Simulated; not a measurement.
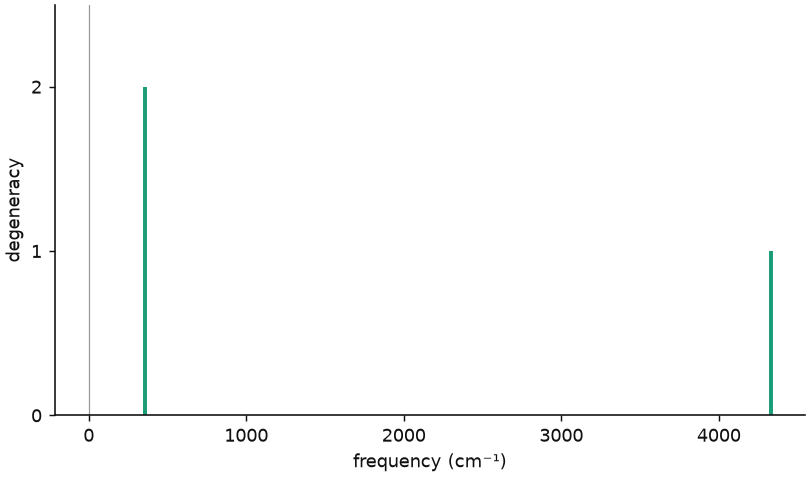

Plotted: zone-centre optical phonon frequencies (the three acoustic modes are left out) for H, space group I4/mmm (No. 139).

Cell as given: a = 2.255 Å, b = 2.255 Å, c = 2.255 Å, α = 120.04°, β = 120.04°, γ = 89.93°; 2 atoms.

Method: harmonic phonon frequencies at the zone centre with atoms at rest in the given cell, without the long-range term of polar modes, the three translations left out, imaginary frequencies are negative; plane waves with PAW datasets, Γ-centred k mesh. Level: PBE, no spin polarisation.

- wave cutoff: 420 eV
- k mesh: 8×8×8
- occupations: fixed
- pressure: 22 GPa
- phonon method: linear response

This calculation gives: highest mode 4331.1 cm⁻¹ and lowest optical mode 359.1 cm⁻¹.

Now the cell is compressed by 12.0 % in volume, to 3.57 Å³/atom, with shape and atoms relaxed (pressure 32 GPa against 22). What happens?

The highest mode hardly changes (4331.1 and 4325.8 cm⁻¹) and the lowest optical mode rises from 359.1 to 395.8 cm⁻¹ (+10 %). The shift of the highest mode amounts to a Grüneisen parameter of −0.01.

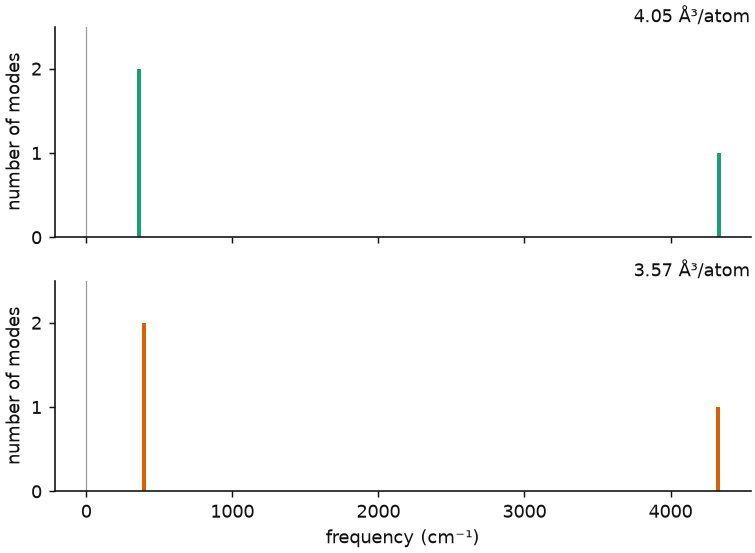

The two results together.

For 4.05 Å³/atom, limits of the calculation: coarse k mesh; weakly bound, no dispersion correction.

For 3.57 Å³/atom, limits of the calculation: coarse k mesh; response not fully shown to be converged on the k mesh; weakly bound, no dispersion correction.

Run times: of two timed runs behind this (PBE phonon), the shorter needed 13 s of wall time and the longer 24 s, on one thread (processor not recorded). The program was a development build.
